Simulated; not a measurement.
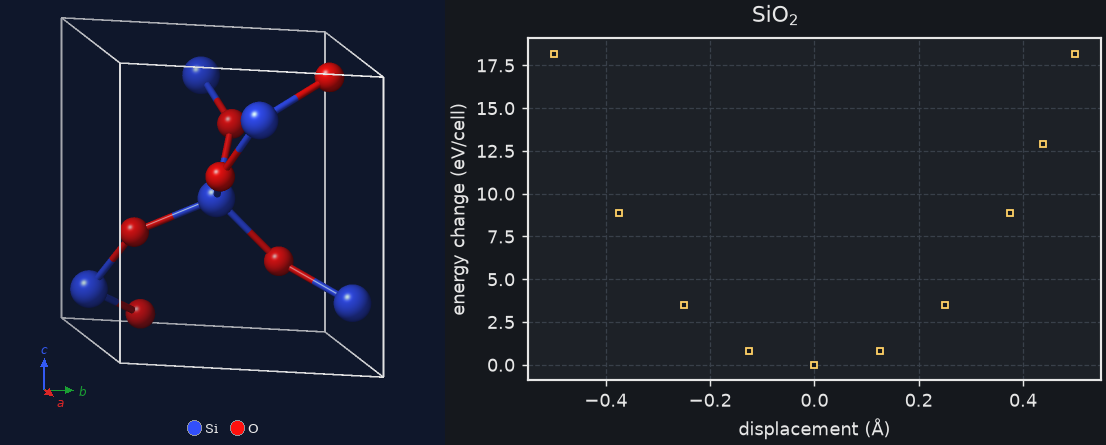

The picture above shows the energy change against displacement for SiO₂, space group P3_121 (No. 152). The cell is drawn beside the plot.

The given structure:
```xyz
9
Lattice="4.2847 -2.4737 0.0000 4.2847 2.4737 0.0000 0.0001 0.0000 5.4405" Properties=species:S:1:pos:R:3 pbc="T T T"
Si    2.0151   -1.1628    0.9068
Si    4.2848   -0.1465    2.7203
Si    6.5544   -1.1628    4.5338
O     3.6614    0.7932    3.8875
O     5.4289   -1.0930    3.3666
O     3.1406   -1.0930    2.0740
O     1.7675    0.3013    0.2606
O     4.9081    0.7932    1.5531
O     6.8020    0.3013    5.1800
```

Computed with an electronic-structure code: all atoms of one element of a crystal moved along a line, all else fixed, by plane-wave density functional theory with PAW datasets, free energies less that of the undisturbed cell; scalar-relativistic. Level: PBEsol, no spin polarisation.

| setting | value |
| --- | --- |
| wave cutoff | 420 eV |
| k mesh | 6×6×4 |
| occupations | Gaussian |
| smearing width | 0.05 eV |
| k shift | (0, 0, 0) (mesh steps) |
| start | relaxed |
| moved element | O |
| direction | (−0.4353, 0.7541, 0.4918) (Cartesian unit vector) |

Question: Does the undistorted structure sit at the bottom of the curve?

Answer: Yes: the energy rises on both sides of the starting structure, which is therefore a minimum along this path.

Question: What does the calculation give for the harmonic force constant k (E = k x²/2 near the start)?

Answer: 101 eV/Å².

Limits of the calculation: atoms far too close at some points of the scan.

The computed values:

```tsv
displacement (Å)	energy change (eV/cell)
-0.5000	18.2
-0.3750	8.8
-0.2500	3.5
-0.1250	0.8
0.0000	0.0
0.1250	0.8
0.2500	3.5
0.3750	8.8
0.4375	12.9
0.5000	18.2
```

Cost: 10 of the runs behind this (PBEsol single point; inputs of 9 atoms) took 18 to 31 s of wall time each (median 23 s), on 2 threads of Intel Xeon at 2.5 GHz (Skylake/Cascade Lake). Launch command: `dft run input.yaml --threads 2 --pin off --max-ram 5120MiB --backend cpu --events-out ev --progress --plain --runs-dir out`. The hosts were shared, and the program was a development build.
